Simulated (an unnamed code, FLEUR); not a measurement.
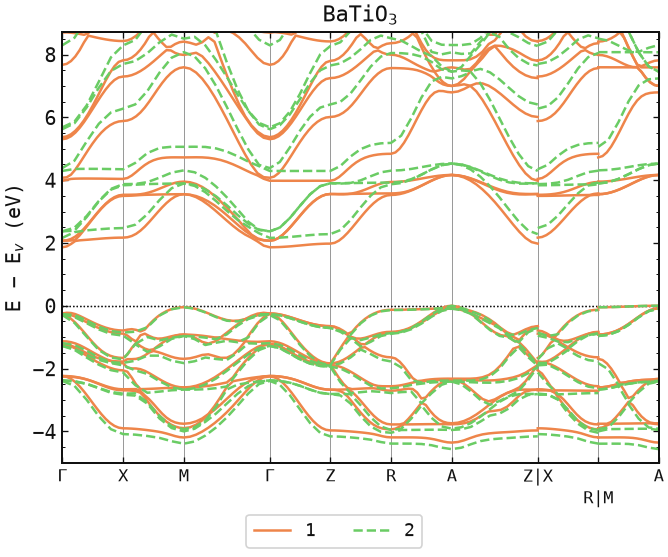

Band structures of BaTiO₃, space group P4mm (No. 99), 5 atoms in the cell (a = 4.000 Å, c = 4.018 Å (tetragonal axes)), by two methods on the same cell. Each is counted from its own valence-band top.

**Which curve is which? The methods: r2SCAN (FLEUR), BLYP (unnamed code).**

1 is BLYP (unnamed code); 2 is r2SCAN (FLEUR). BLYP (unnamed code) gives a gap of 1.86 eV along the path and r2SCAN (FLEUR) gives a gap of 2.16 eV along the path.

Settings. BLYP (unnamed code): unnamed-code PAW, no spin polarisation, no spin-orbit coupling, 7×7×7 k mesh, 420 eV cutoff, Fermi-Dirac smearing of 0.05 eV (unnamed code). r2SCAN (FLEUR): all-electron, no spin polarisation, no spin-orbit coupling, 7×7×7 k mesh, Fermi-Dirac smearing of 0.05 eV (FLEUR).

Bands are joined in order of energy. The two runs differ in program as well. LDA, GGA and most meta-GGA functionals understate gaps. BLYP (unnamed code): the PAW data sets were made with another functional. r2SCAN (FLEUR): the meta-GGA is that of a development version, with a GGA for the radial functions and cores and without core tails. The cell is at 8 GPa in BLYP.

Wall time with 5 atoms in the input: BLYP band structure in the unnamed code, 25 s on 2 threads of Intel Xeon at 2.5 GHz (Skylake/Cascade Lake). The hosts were shared, and the unnamed code was a development build.
